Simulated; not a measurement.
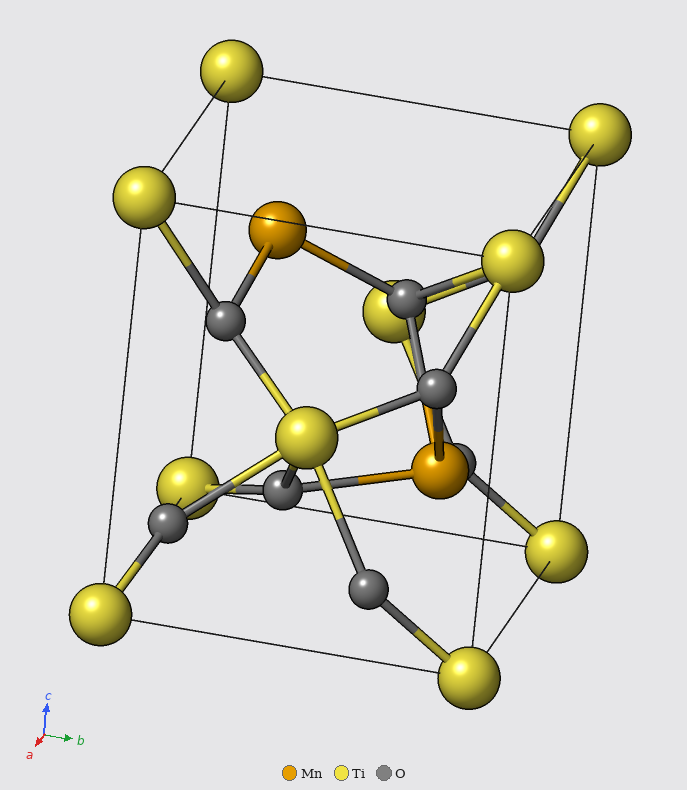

An orthographic ball-and-stick view of the structure, slightly off an axis. Thin lines show the cell (the run's own, in a reduced setting), with boundary atoms drawn in all their periodic places.

```xyz
10
Lattice="2.6437 -4.5791 0.0000 2.6437 4.5791 0.0000 -2.6437 1.5264 4.6390" Properties=species:S:1:pos:R:3 pbc="T T T"
Mn    0.0000    0.0000    3.8434
Mn    2.6437    1.5264    1.5238
Ti    0.0000    0.0000    0.0000
Ti    0.0000    3.0527    2.3195
O     2.0555   -3.0098    0.8823
O     1.5788    3.2850    0.8823
O     1.6531   -0.2752    0.8823
O     0.9906   -1.8016    3.2019
O     0.5882    4.6220    3.2019
O     1.0649    1.7587    3.2019
```

Method used: DFT, PAW plane waves, r2SCAN+U. It ran with a kinetic-energy cutoff of 500 eV, k-points about 0.36 Å⁻¹ apart, Gaussian smearing of 0.14 eV, U_eff = 3.77 eV on Mn d, U_eff = 4.17 eV on Ti d, collinear spins.

Q: Which magnetic order comes out?

A: In the lowest state found: antiferromagnetic (within this cell). Site moments: 1 Mn +4.3 μB and 1 Mn −4.3 μB. The net spin moment of the whole cell is 0.0 μB.

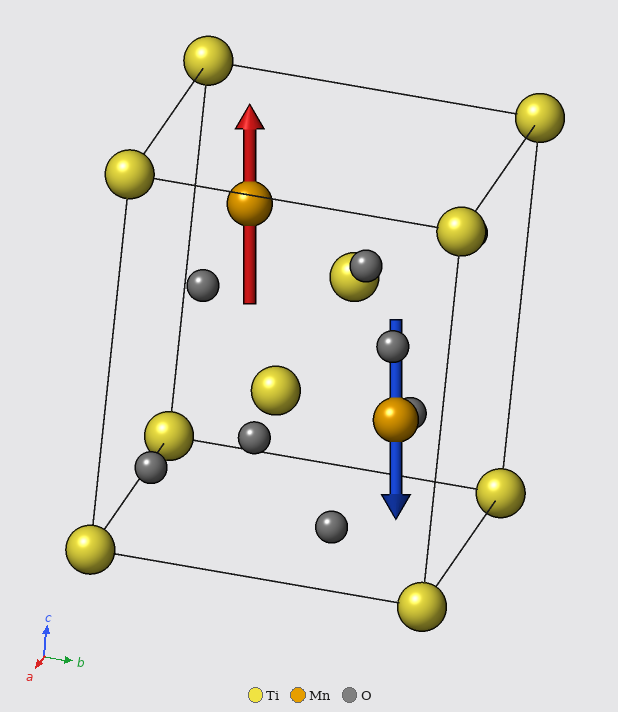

Arrows are the site magnetic moments above 0.25 μB (those induced on non-metal atoms are left out); longer means larger, and red and blue are up and down (without spin-orbit coupling the axis itself is arbitrary).

Origin: a structure as deposited in the Crystallography Open Database, scaled to 104.8 % of the listed volume; unrelaxed. An electronic-structure calculation with the program was run on it.

At this level of theory the cell isn't at rest (stretched, at -6 GPa), so its distances can differ from those at equilibrium, the more so the softer the solid, and its magnetic state may change on relaxation.

Time and hardware: the run behind this (10 atoms in its input) needed 2.7 min (wall time) on 2 threads (processor not recorded). The program was a development build.
